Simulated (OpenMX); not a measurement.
**A series of single points on Fe**

System: Fe (Im-3m, 1 atom in the cell).
Method: Kohn-Sham DFT of a periodic cell, PBE, OpenMX 2013 PBE set, spin-polarised (OpenMX 3.8.5).

The 7 runs differ only in the geometry, by an even scaling of the cell at fixed fractional positions. The structure derives from an entry of the Crystallography Open Database.

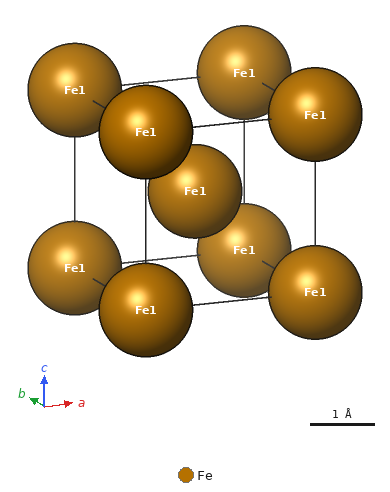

Figure 1. The structure of run 4 (spheres-only view of the cell 2 times as large as that of the calculation, set on its symmetry axes, seen slightly off an axis; atoms are numbered from 1 in the order of the input). An atom can appear more than once, as a periodic image.

**Input of run 4**
```
System.CurrrentDirectory             ./
System.Name                          Fe
DATA.PATH                            ./DFT_DATA13
level.of.stdout                      1
level.of.fileout                     0
Species.Number                       1
<Definition.of.Atomic.Species
  Fe  Fe6.0H-s3p2d2          Fe_PBE13H
Definition.of.Atomic.Species>

Atoms.Number                         1
Atoms.SpeciesAndCoordinates.Unit     FRAC
<Atoms.SpeciesAndCoordinates
    1  Fe    0.0000000000    0.0000000000    0.0000000000   9.500  6.500
Atoms.SpeciesAndCoordinates>

Atoms.UnitVectors.Unit               Ang
<Atoms.UnitVectors
    -1.4430000000    1.4430000000    1.4430000000
     1.4430000000   -1.4430000000    1.4430000000
     1.4430000000    1.4430000000   -1.4430000000
Atoms.UnitVectors>

scf.XcType                           GGA-PBE
scf.SpinPolarization                 on
scf.ElectronicTemperature            580.226
scf.energycutoff                     500.0
scf.maxIter                          160
scf.EigenvalueSolver                 band
scf.Kgrid                            13 13 13
scf.Mixing.Type                      rmm-diisk
scf.Init.Mixing.Weight               0.01
scf.Min.Mixing.Weight                0.001
scf.Max.Mixing.Weight                0.2
scf.Mixing.History                   40
scf.Mixing.StartPulay                15
scf.criterion                        1.0e-8
scf.stress.tensor                    on
MD.Type                              nomd
```

Command:
```bash
openmx Fe.dat -nt 1 > Fe.std
```

Run 5 has the same physical settings and fractional positions; its lattice vectors (Å) are:
```
  -1.452557    1.452557    1.452557
   1.452557   -1.452557    1.452557
   1.452557    1.452557   -1.452557
```

**Results, with one run withheld**

| run | volume per atom (Å³) | free energy per atom, from the lowest run given (meV) |
| --- | --- | --- |
| 1 | 11.298 | 1.16 |
| 2 | 11.538 | 0.00 |
| 3 | 11.778 | 4.27 |
| 4 | 12.019 | 12.79 |
| 5 | 12.259 | ? |
| 6 | 12.499 | 40.09 |
| 7 | 12.740 | 56.73 |

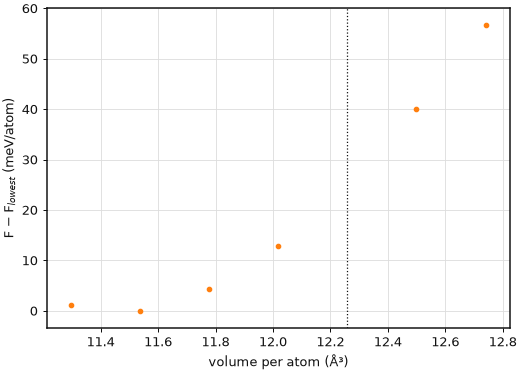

Figure 2. Free energy per atom of the runs given; the dotted line marks run 5.

What should run 5 give?

A cubic polynomial in V^(−2/3) (the Birch–Murnaghan form), fitted to the 6 runs given, misses them by at most 0.17 meV per atom. With x = V^(−2/3) − 0.19120 Å⁻², it reads F = 10.5 − 3806.2 x + 3.0489e+05 x² + 5.3108e+06 x³ (meV per atom). At run 5 it gives 25.13 meV per atom, and the run itself gives 25.37. The fit has its minimum at 11.466 Å³ per atom, where V d²F/dV² gives 188 GPa: the bulk modulus at this level, since symmetry fixes the shape and the positions.

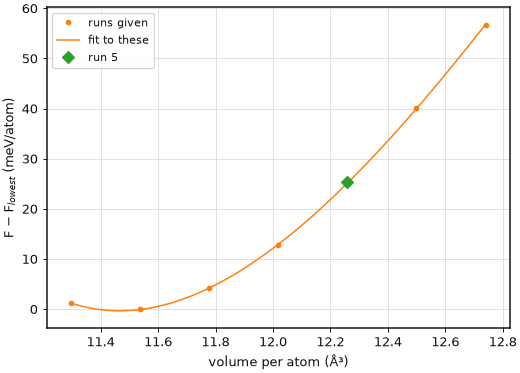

Figure 3. The fit and the withheld run.

**Some lines of the output (run 5)**
```
[...]
  Cell_Volume =     82.728597863997 (Bohr^3)
        Total energy (Hartree) at MD = 1
   kloop=0
   kloop=1
   kloop=1098
```

Notes: With a small basis of atomic orbitals these values can differ much from converged plane-wave results.

Timing: 7 timed runs behind this (PBE single point) took 86 s to 2 min of wall time each (median 1.7 min), on one thread of Arm Neoverse V2. The hosts were shared with other jobs.
